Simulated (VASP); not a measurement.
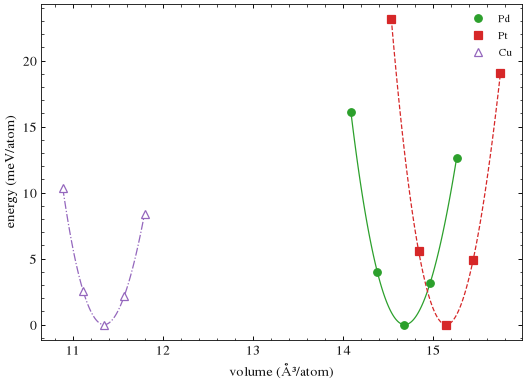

The picture above shows the energy against volume, with one curve for each element, for Cu, Pd and Pt (all in space group Fm-3m (No. 225)).

Calculation (VASP 6.6.1): plane-wave DFT, no spin polarisation; energies at scaled volumes of the given cell, shape and fractions fixed, counted from the fit's minimum, third-order Birch-Murnaghan fit. Level: PBE with D3(BJ).

- occupations: Fermi–Dirac
- smearing width: 0.05 eV
- potentials: VASP PAW PBE potentials, recommended
- wave cutoff: 520 eV

Settings that differ: Pd: k mesh 10×10×10; Pt: k mesh 10×10×10; Cu: k mesh 12×12×12.

### Order the curves by fitted equilibrium volume, smallest first.

Cu 11.349, Pd 14.686, Pt 15.146 Å³/atom.

### Order the curves by fitted bulk modulus, smallest first.

Cu 164.3, Pd 194.3, Pt 277.3 GPa.

Note: spin-orbit coupling left out, heavy elements (Pt).

Time and hardware: 18 timed runs behind this (PBE+D3(BJ) equation of state) took 3.8 to 24 s of wall time each (median 4.7 s), on one MPI rank of Intel Xeon 6975P-C (Granite Rapids) or Intel Xeon Platinum 8488C (Sapphire Rapids). The hosts were shared, so the times are rough.
